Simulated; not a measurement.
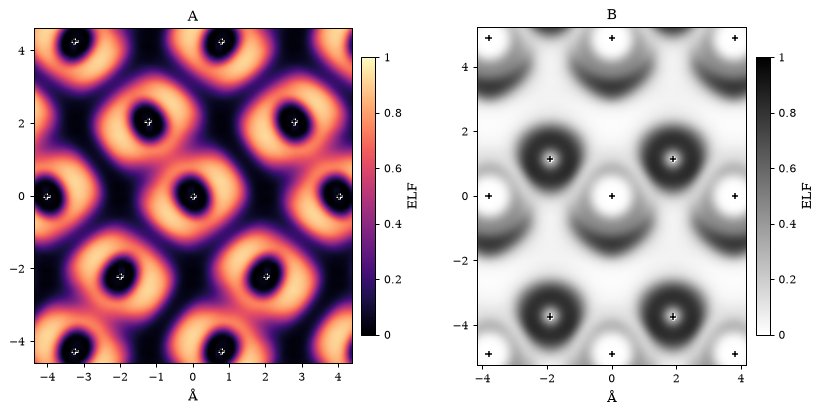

The electron localisation function of 2 systems, each on a plane through atoms (crosses mark nuclei in the plane).

Theory: Kohn-Sham DFT of a periodic cell, PBEsol, built-in PAW.

System 1: Br, the (100) plane of the conventional cell. Space group Cmce.

```cif
data_structure
_symmetry_space_group_name_H-M 'P 1'
_symmetry_Int_Tables_number 1
_cell_length_a 7.2000
_cell_length_b 4.0264
_cell_length_c 8.5256
_cell_angle_alpha 90.000
_cell_angle_beta 90.000
_cell_angle_gamma 90.000
_cell_volume 247.16
loop_
_atom_site_label
_atom_site_type_symbol
_atom_site_fract_x
_atom_site_fract_y
_atom_site_fract_z
_atom_site_occupancy
Br1 Br 0.00000 0.15448 0.87993 1
Br2 Br 0.50000 0.65448 0.87993 1
Br3 Br 0.00000 0.34552 0.37993 1
Br4 Br 0.50000 0.84552 0.37993 1
Br5 Br 0.00000 0.84552 0.12007 1
Br6 Br 0.50000 0.34552 0.12007 1
Br7 Br 0.00000 0.65448 0.62007 1
Br8 Br 0.50000 0.15448 0.62007 1
```

System 2: SnO, the (010) plane of the conventional cell. Space group P4/nmm; a cell that goes back to a database of computed crystals (as listed there, or changed since), not necessarily the ambient phase.

```
Sn O
1.0
     3.81370    0.00000    0.00000
     0.00000    3.81370    0.00000
     0.00000    0.00000    4.88691
Sn O
2 2
Cartesian
  1.9068 0.0000 3.7367
  0.0000 1.9068 1.1502
  0.0000 0.0000 0.0000
  1.9068 1.9068 0.0000
```

### Which map belongs to which system?

Panel A is system 1, Br: the plane holds Br. Br–Br (2.40 Å): the ELF peaks at about 0.75 between the atoms. Panel B is system 2, SnO: the plane holds Sn and O. Sn–O (2.23 Å): the ELF peaks at about 0.85 in the valence shell of O, 0.6 Å from its nucleus, and is about 0.20 at the midpoint; no shared electron pair shows on this line.

Wall times with 4 atoms in the input: PBEsol band structure, 3.6 s on 2 threads of Intel Xeon Platinum 8488C (Sapphire Rapids); PBEsol cell relaxation, 9.9 s on 2 threads of Intel Xeon 6975P-C (Granite Rapids). Launch command: `dft run input.yaml --threads 2 --pin off --max-ram 5632MiB --backend cpu --events-out ev --progress --plain --runs-dir out`. Each time covers all that its run computed. The hosts were shared with other jobs. The program was a development build.
